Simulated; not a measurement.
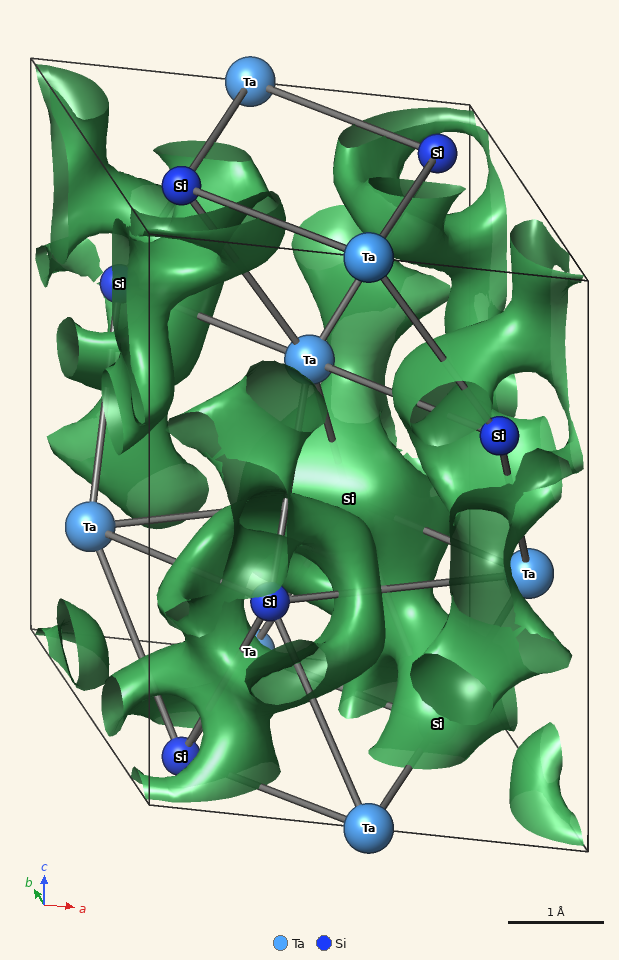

TaSi$_{2}$. Isosurface of the ELF at 0.65 (green), seen at an oblique angle. Core shells and regions of very low density are left out. Sticks mark near contacts.

Space group P6₄22; computed pressure about 3 GPa in this cell.

The calculation used an electronic-structure code, Kohn-Sham DFT of a periodic cell, PBE, built-in PAW.

Core electrons are frozen (PAW), and the valence fields are smoothed inside the atomic spheres.

Describe the localisation domains.

Answer. At this value the surface marks out channels that run through the cell in one direction, counted in one cell of 9 atoms. Any copies at cell faces, edges or corners count once.

Values along some short contacts:
Si–Si (2.56 Å): the ELF peaks at about 0.75 between the atoms. Ta–Si (2.61 Å): the ELF peaks at about 0.75 in the valence shell of Si, 0.9 Å from its nucleus, and is about 0.40 at the midpoint.

Does the calculation make it a metal, or give it a gap?

Answer. It is gapless in this calculation (a metal or semimetal).

Cost: a run of the PBE band structure behind this (9 atoms in its input) needed 16 s on 4 threads of Arm Neoverse V2, with a peak memory of 0.67 GiB. The host was shared, so the time is rough. The program was a development build.
